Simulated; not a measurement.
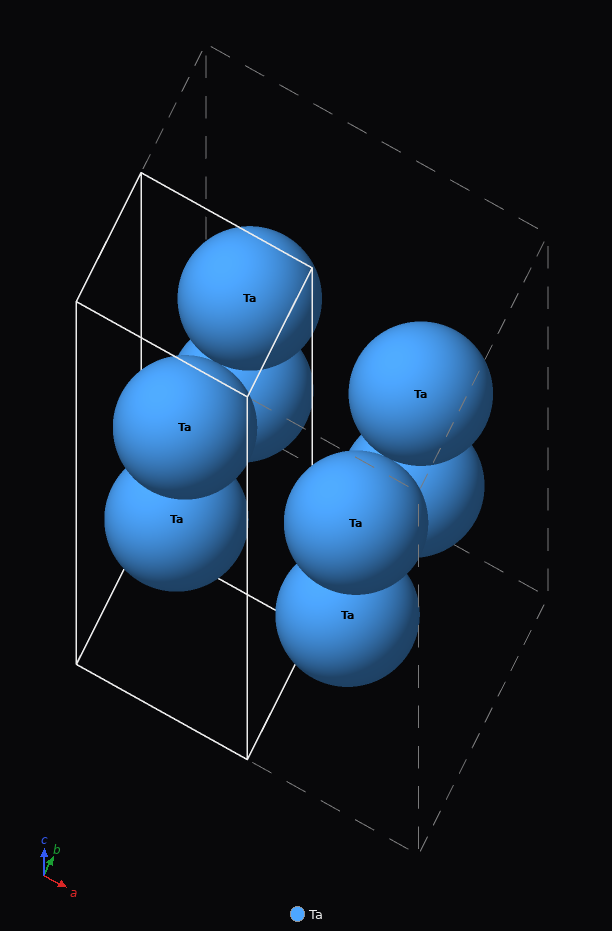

Drawn in the spheres-only manner and seen from a general direction. Shown are 2×2×1 repeats of the simulation cell, one of them outlined in solid lines.

The run was set up as follows:
```yaml
crystal:
  lattice:
    - [2.9003720726, 0.0, 0.0]
    - [-1.4501860363, 2.5117958953, 0.0]
    - [0.0, 0.0, 5.166274]
  atoms:
    - { symbol: Ta, position: [0.5770893246, 0.1541786493, 0.75] }
    - { symbol: Ta, position: [0.3333333333, 0.6666666667, 0.25] }
basis:
  ecutwfc: 500
kpoints:
  mp_grid: { grid: [18, 18, 10] }
hamiltonian:
  xc: r2scan
scf:
  occupations: { method: gaussian, width: 0.15 }
output:
  forces: true
  stress: true
  eigenvalues: true
```
Run as:
```sh
dft run input.yaml --threads 1 --pin off --max-ram 2560MiB --backend cpu --events-out ev --progress --plain --runs-dir out
```

Level of theory: DFT r2SCAN, scalar-relativistic, plane waves, PAW. Settings were a cutoff energy of 500 eV, an 18×18×10 grid in reciprocal space, Gaussian smearing of 0.15 eV, no spin polarisation.

What does the calculation say: metal or gapped?

Answer. No gap: in this calculation bands cross the Fermi level.

What is the pressure at this volume?

Answer. The computed pressure is -2.7 GPa (stretched: it would shrink). The stress isn't hydrostatic: its largest component is 8.6 GPa in size.

The initial geometry was a structure listed in the Materials Project. The cell was then strained or its atoms displaced on purpose. The program was used for an electronic-structure calculation on it.

The r2SCAN single point behind this (2 atoms in its input) took 35 s of wall time on one thread of Arm Neoverse V2, with a peak memory of 0.69 GiB. The host was shared, so the time is rough. The program was a development build.
